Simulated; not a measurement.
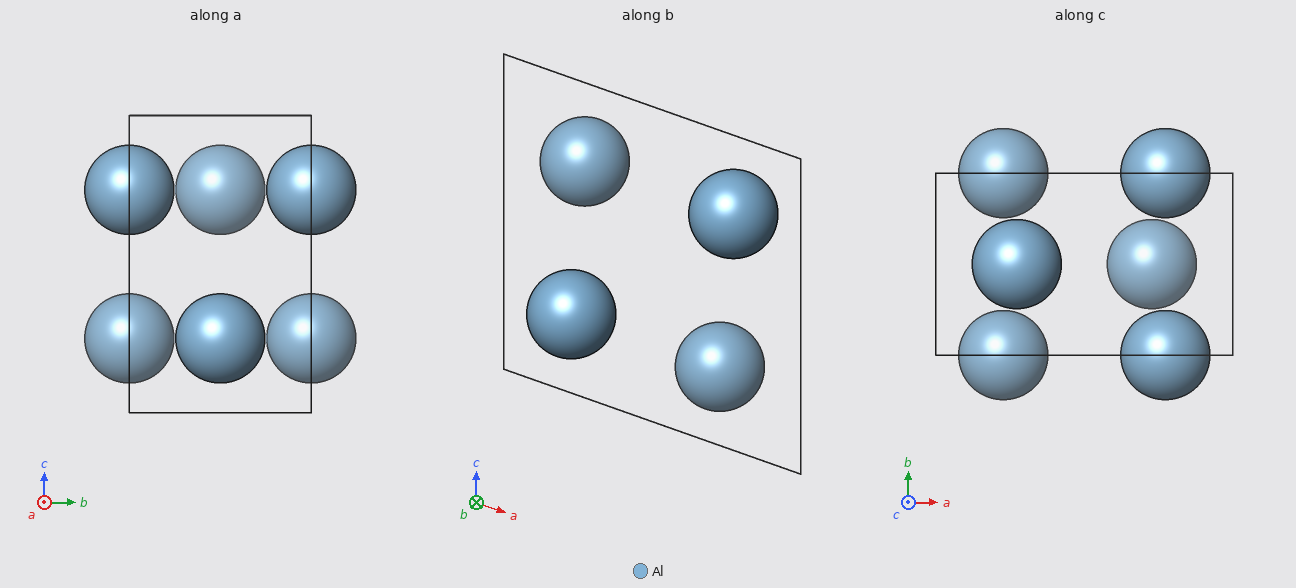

Spheres-only representation of a periodic structure, projected along the a axis, along the b axis and along the c axis. Atoms at the boundary of the conventional unit cell (the box) are drawn once for each face, edge or corner they touch.

Cell dimensions are a = 4.958 Å, b = 2.862 Å, c = 4.958 Å, α = 90.00°, β = 109.47°, γ = 90.00°.

Determine the atoms per cell.

4 (aluminium), counting shared atoms by their share.

What lattice type does the structure have?

Base-centred monoclinic.

Identify the space group.

C2/m (No. 12), with Al on 4i.

Its origin is a structure as deposited in the Crystallography Open Database. The cell was then strained or its atoms displaced on purpose. It was run through an electronic-structure code as a DFT input.

The PBEsol single point behind this (2 atoms in its input) took 18 s of wall time on 2 threads of Arm Neoverse V1, with a peak memory of 0.69 GiB. The host was shared, so the time is rough. The program was a development build.
